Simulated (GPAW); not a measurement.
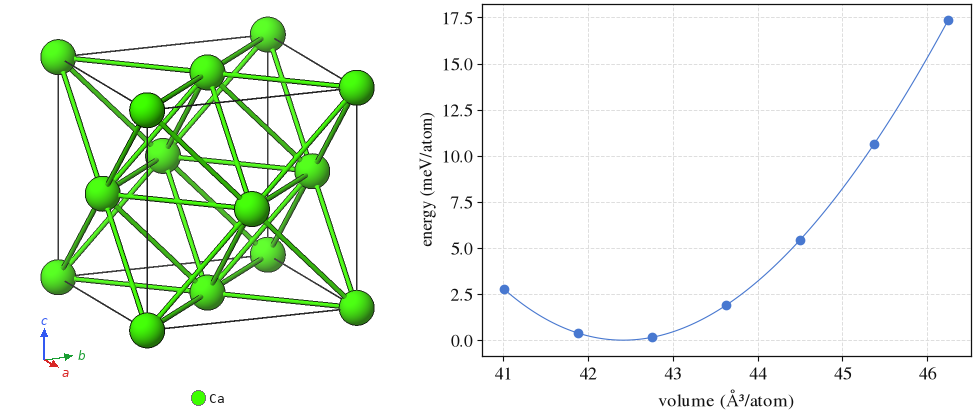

The picture above shows the energy against volume for Ca, space group Fm-3m (No. 225). The conventional cell is drawn beside the plot.

Cell as given: a = 3.952 Å, b = 3.952 Å, c = 3.952 Å, α = 60.00°, β = 60.00°, γ = 60.00°; 1 atom.

Method: PAW DFT in plane waves, on a grid or in atomic orbitals, no spin polarisation; energies at scaled volumes of the given cell, shape and fractions fixed, counted from the fit's minimum, third-order Birch-Murnaghan fit (GPAW 26.7.0). Level: r2SCAN with D3(BJ).

- k mesh: 8×8×8
- occupations: Fermi–Dirac
- smearing width: 0.05 eV
- potentials: GPAW PAW data sets (gpaw data 1.2.1)
- wave cutoff: 600 eV
- program settings: basis pw

How stiff is the solid, and where is its volume at rest?

Answer. A third-order Birch–Murnaghan fit gives V0 = 42.41 Å³/atom, B0 = 18.2 GPa and B′ = 3.3.

Limits of the calculation: the fit and the printed pressures may not fully agree, or the minimum may lie near the end of the range.

Run time: the r2SCAN+D3(BJ) equation of state behind this needed 5.5 min of wall time on one thread of Arm Neoverse V1. The host was shared with other jobs, which can slow a run.
